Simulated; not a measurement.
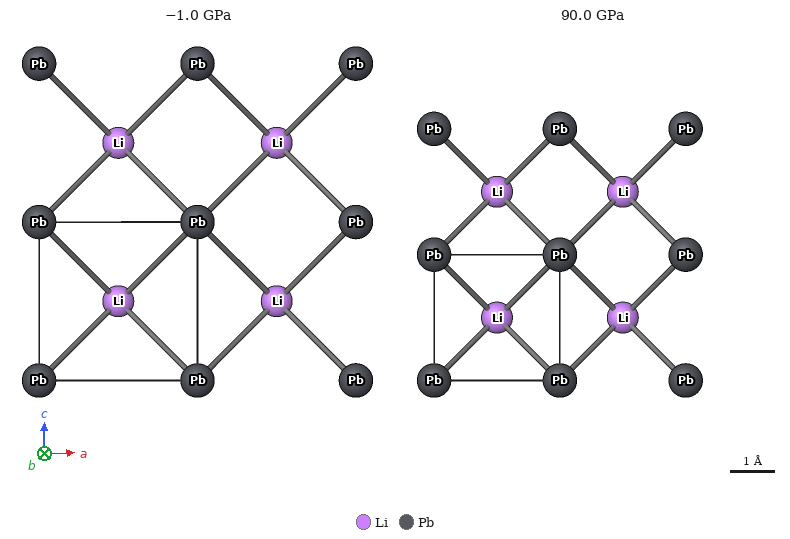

Crystalline LiPb (set up in R-3m), relaxed (cell and atoms) at several target pressures. The picture shows the first and the last member. The picture is a ball-and-stick view of the cell of the calculation, repeated 2 × 1 × 2 with one cell outlined, seen along the b axis.

Computed with an electronic-structure code: DFT PBE, scalar-relativistic, plane waves, PAW. Set-up: plane-wave cutoff 420 eV; k-point mesh 12 × 12 × 12 at −1.0 to 12.0, 14 × 14 × 14 at 25.0 to 90.0 GPa; occupations gaussian; smearing width 0.1 eV; no spin polarisation; cell and atoms relaxed; force threshold 0.008 eV/Å.

```tsv
pressure (GPa)	volume (Å³/atom)	a (Å)
−1.0	23.656	3.617
0.0	22.847	3.575
1.0	22.194	3.541
4.0	20.679	3.458
12.0	?	?
25.0	15.990	3.174
50.0	13.757	3.019
90.0	11.848	2.872
```

> Estimate the missing row from the others, and compare with the calculation.

Murnaghan's form V = V₀(1 + B′P/B₀)^(−1/B′), with V₀ = 22.847 Å³ from the row at zero pressure, fits the other rows with B₀ = 33.7 GPa and B′ = 3.64 (largest miss 0.080 Å³). At 12.0 GPa it gives 22.847 × (1 + 3.64 × 12.0/33.7)^(−1/3.64) = 18.183 Å³ per atom. The calculation gives 18.194 Å³/atom (a = 3.314 Å). The estimate is 0.011 Å³/atom too low. From the first member to the last: Pb–Pb 3.617 → 2.872 Å, Li–Pb 3.132 → 2.487 Å.

The whole series:

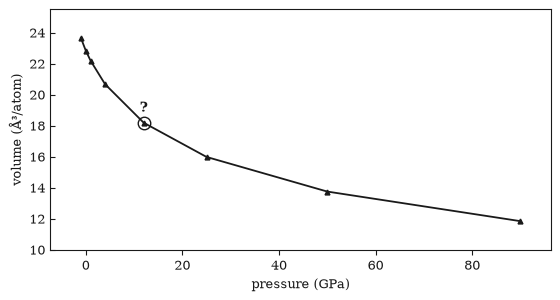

Timing: 8 of the runs behind this (inputs of 2 atoms) needed 8.7 to 32 s of wall time each (median 22 s), on one thread of AMD EPYC 9R45 (Zen 5), where recorded. For example: PBE cell relaxation, 8.7 s. Launch command of the longest: `dft run input.yaml --threads 1 --pin off --max-ram 1331MiB --backend cpu --events-out ev --progress --plain --runs-dir out`. Some hosts were shared, so the times are rough. The program was a development build.
